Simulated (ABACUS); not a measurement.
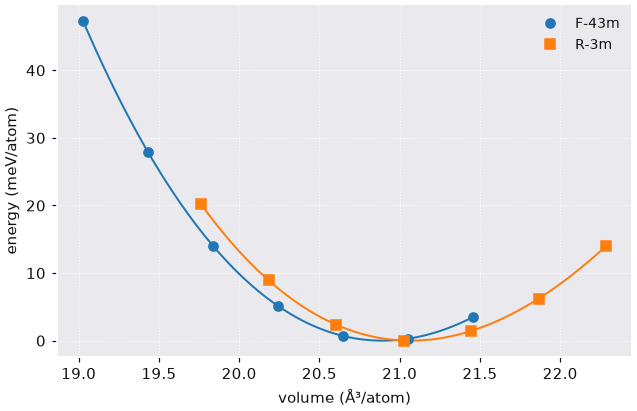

The figure shows the energy against volume, with one curve for each structure, for GaP. Each energy curve has its own zero, so the curves don't rank the structures.

Computed with ABACUS 3.10.1: DFT in plane waves or numerical atomic orbitals with pseudopotentials, no spin polarisation; energies at scaled volumes of the given cell, shape and fractions fixed, counted from the fit's minimum, third-order Birch-Murnaghan fit. Level: PBE.

k mesh 8×8×8; occupations Fermi–Dirac; smearing width 0.05 eV; potentials PseudoDojo NC SR 0.4.1 PBE standard; wave cutoff 1102 eV; density cutoff 4408 eV.

The numbers behind the figure:

F-43m:
```json
{"volume (Å³/atom)": "19.03", "energy (meV/atom)": "47.36"}
{"volume (Å³/atom)": "19.43", "energy (meV/atom)": "27.96"}
{"volume (Å³/atom)": "19.84", "energy (meV/atom)": "14.07"}
{"volume (Å³/atom)": "20.24", "energy (meV/atom)": "5.16"}
{"volume (Å³/atom)": "20.65", "energy (meV/atom)": "0.72"}
{"volume (Å³/atom)": "21.05", "energy (meV/atom)": "0.28"}
{"volume (Å³/atom)": "21.45", "energy (meV/atom)": "3.46"}
```

R-3m:
```json
{"volume (Å³/atom)": "19.76", "energy (meV/atom)": "20.15"}
{"volume (Å³/atom)": "20.18", "energy (meV/atom)": "8.91"}
{"volume (Å³/atom)": "20.61", "energy (meV/atom)": "2.36"}
{"volume (Å³/atom)": "21.03", "energy (meV/atom)": "0.02"}
{"volume (Å³/atom)": "21.45", "energy (meV/atom)": "1.44"}
{"volume (Å³/atom)": "21.87", "energy (meV/atom)": "6.23"}
{"volume (Å³/atom)": "22.29", "energy (meV/atom)": "14.03"}
```

Timing: 16 timed runs behind this (PBE equation of state; inputs of 2 to 4 atoms) needed 5.1 s to 5.1 min of wall time each (median 41 s), on 4 MPI ranks of AMD EPYC 9R45 (Zen 5) or Intel Xeon 6975P-C (Granite Rapids). Launch command: `OMP_NUM_THREADS=1 mpirun -np 4 abacus > log`. The hosts were shared with other jobs, which can slow a run.
